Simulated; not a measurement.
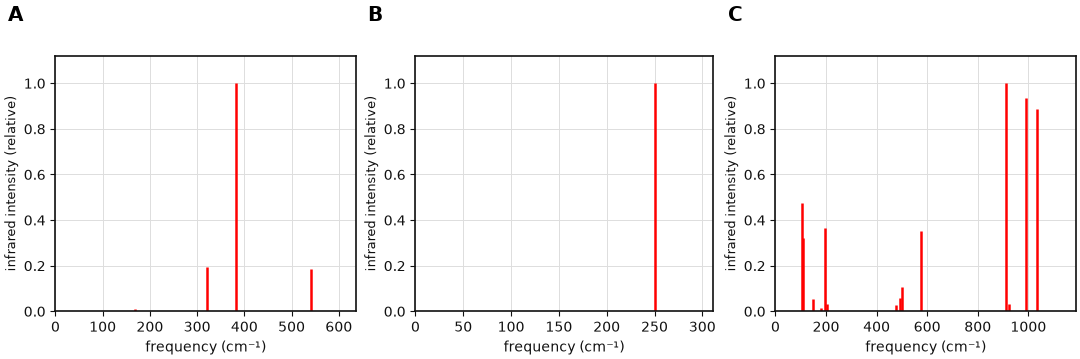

Each panel shows the infrared spectrum of the zone-centre phonons for one of these solids: BiPO₄, P2_1/m (No. 11), 13.4 Å³/atom; ZnGa₂O₄, Fd-3m (No. 227), 10.4 Å³/atom; ZrO₂, Fm-3m (No. 225), 10.8 Å³/atom.

Calculation: infrared-active and silent optical phonons at the zone centre of an insulator with atoms at rest in the given cell, intensity summed over the level, zero macroscopic field, imaginary frequencies are negative; PAW. Level: PBEsol, no spin polarisation.

**Match the panels to the solids.**

A is ZnGa₂O₄ (strongest line at 383.1, highest clear line at 541.1 cm⁻¹); B is ZrO₂ (strongest line at 250.6, highest clear line at 250.6 cm⁻¹); C is BiPO₄ (strongest line at 913.4, highest clear line at 1033.7 cm⁻¹).

Cost: 3 timed runs behind this (PBEsol phonon) took 49 s to 13 min of wall time each, on 1 to 4 threads of various AMD EPYC and Arm Neoverse processors. The hosts were shared, and the program was a development build.
